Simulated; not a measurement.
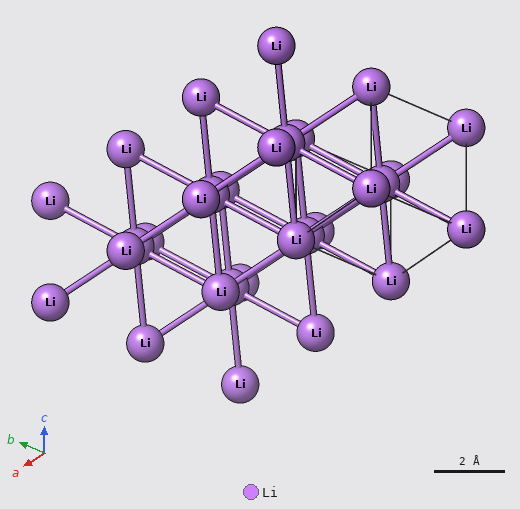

The starting point is a symmetric starting cell of Li. Style: ball-and-stick. Shown: the conventional cell (2 times the calculation's cell), repeated 3 × 2 × 1 with one cell outlined, from a free direction. Lengths and directions refer to the drawn axes.

Computed with DFT PBE, scalar-relativistic, plane waves, PAW. Settings: plane-wave cutoff 420 eV; k-point mesh 15 × 15 × 15; occupations gaussian; smearing width 0.1 eV; no spin polarisation.

Change: The cell is strained by −7.1 % along [1 1 1] and −1.1 % across it (volume −9.0 %), the atoms keeping their fractional coordinates. No relaxation follows. The starting cell wasn't computed here and needn't be at equilibrium, so the pressure needn't be due to the change alone.

Q: What does the calculation give for the changed structure?

A: The pressure is 0.6 GPa (not all of it need come from the change, since the unchanged cell can be under pressure at this level too). The principal stresses (compression positive) are 1.7 GPa along [1 1 1] and none across it. All forces vanish by symmetry. Among the bonded contacts that change: Li–Li 3.031 → 2.817 to 2.979 Å. The space group (tolerance 0.01 Å) goes from Im-3m (No. 229) to R-3m (No. 166).

The changed structure in the same view:

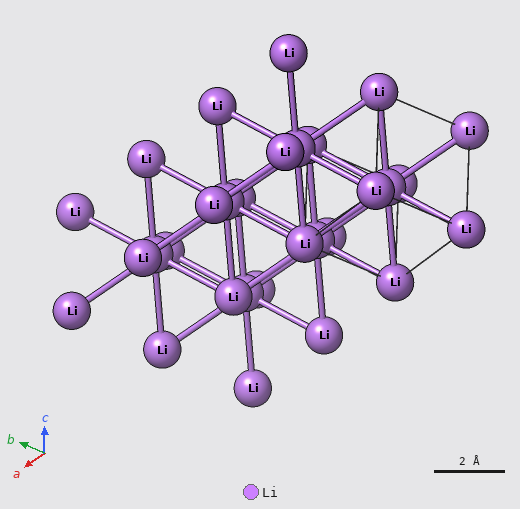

Run time: the PBE single point behind this needed 5.1 s (wall time) on one thread (processor not recorded). The command was `dft run input.yaml --threads 1 --pin off --max-ram 1331MiB --backend cpu --events-out ev --progress --plain --runs-dir out`. The program was a development build.
